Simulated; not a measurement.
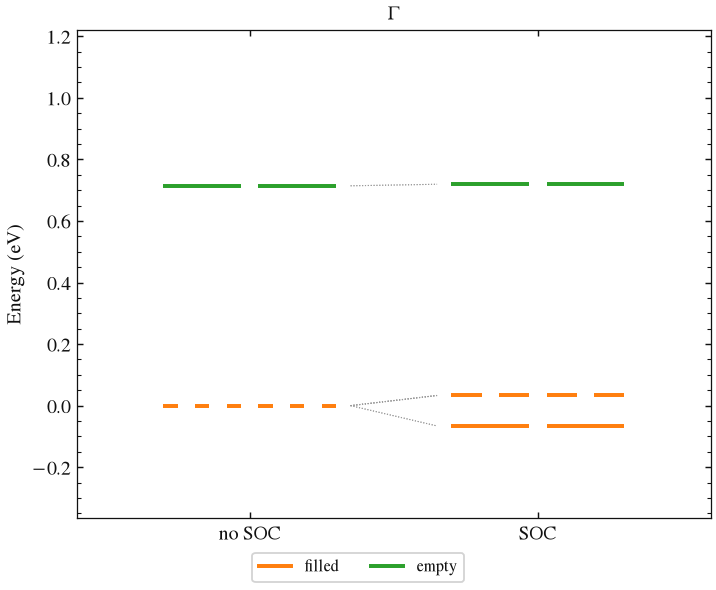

Levels at Γ, each bar one state with spin counted. Zero is the valence top without spin-orbit coupling, and the two sets are aligned on the mean of the six top valence states at Γ.

System: zincblende InP, space group F-43m (No. 216), 2 atoms in the primitive cell; cubic a = 5.861 Å. Run without spin-orbit coupling: PBE, all-electron LAPW, 11×11×11 k mesh, Fermi-Dirac smearing of 0.03 eV. Run with it: PBE, all-electron LAPW, 11×11×11 k mesh, Fermi-Dirac smearing of 0.03 eV. Neither carries moments.

How does spin-orbit coupling split the valence top at Γ?

Answer. The threefold valence top at Γ (six states with spin) splits into a fourfold level on top and a twofold one 0.099 eV below it, the split-off level.

What happens to the direct gaps?

Answer. The vertical gap goes from 0.71 to 0.69 eV at Γ. A third of the splitting is 0.03 eV, which accounts for the change at Γ: the fourfold level rises by about that much.

LDA, GGA and most meta-GGA functionals understate gaps.

Of two timed runs behind this (inputs of 2 atoms), the shorter needed 30 s of wall time and the longer 3 min, on one thread of Arm Neoverse V1 (where recorded). Some hosts were shared, and the program was a development build.
